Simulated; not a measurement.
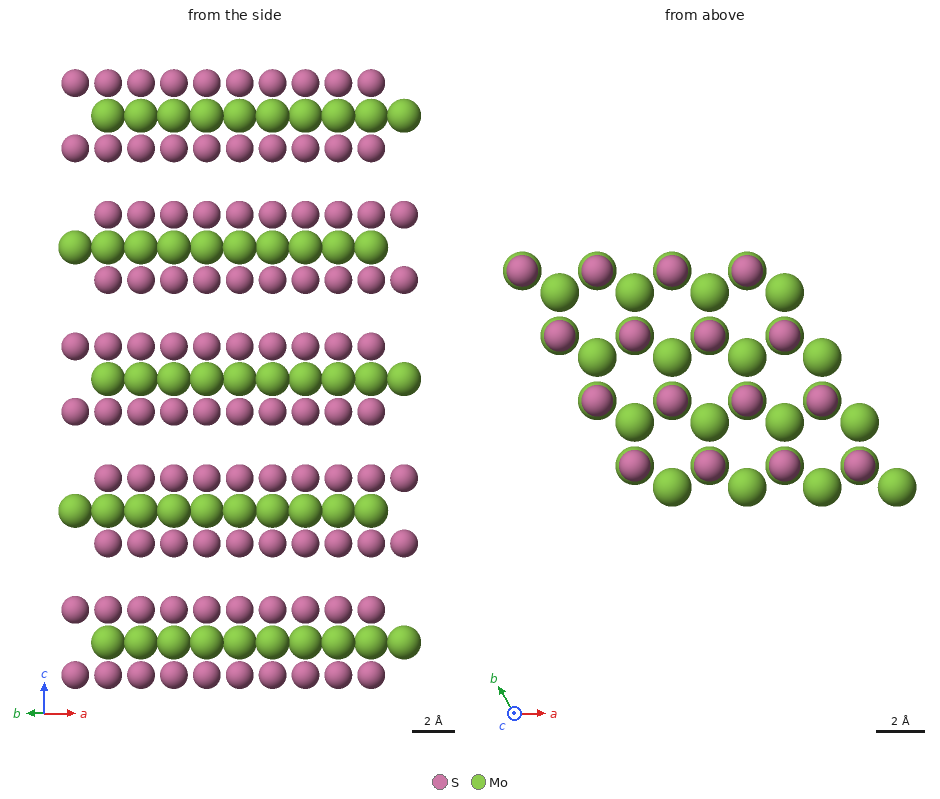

A spheres-only picture of a periodic slab, seen from the side and from above. The surface normal points up in side views; the vacuum is left out. 4×4 cells are drawn in the plane, with atoms at the edges repeated.

The cell holds 5 Mo, 10 S. The slab was cut from bulk MoS2 (P6_3/mmc).

**What is exposed at the top and at the bottom?**

The top face ends in S, the bottom face in S. The two faces are alike.

**Estimate the thickness.**

About 28 Å from the lowest to the highest atom.

**What is the orientation of the surface?**

(0 0 1).

The calculation used DFT PBEsol, scalar-relativistic, plane waves, PAW, with a cutoff energy of 420 eV, k-points on a 9×9×1 grid, Gaussian smearing of 0.05 eV, no spin polarisation.

**What band alignment to vacuum does the top face give?**

The valence edge lies 5.42 eV below it (ionisation potential) and the conduction edge 4.27 eV (electron affinity). These are Kohn-Sham band edges, only estimates of the true removal and addition energies, and on cut faces they can belong to dangling-bond states in place of the bulk bands.

Starting structure: a structure based on an entry of the Crystallography Open Database, from which, or from its relaxed cell, a slab was cut. The atoms were relaxed in a fixed cell with DFT PBEsol, scalar-relativistic, plane waves, PAW.

Cost: the PBEsol relaxation behind this (15 atoms in its input) took 48 s of wall time on 2 threads of AMD EPYC 7R43 (Zen 3), with a peak memory of 0.88 GiB. Command: `dft run input.yaml --threads 2 --pin off --max-ram 5120MiB --backend cpu --events-out ev --progress --plain --runs-dir out`. The host was shared, and the program was a development build.
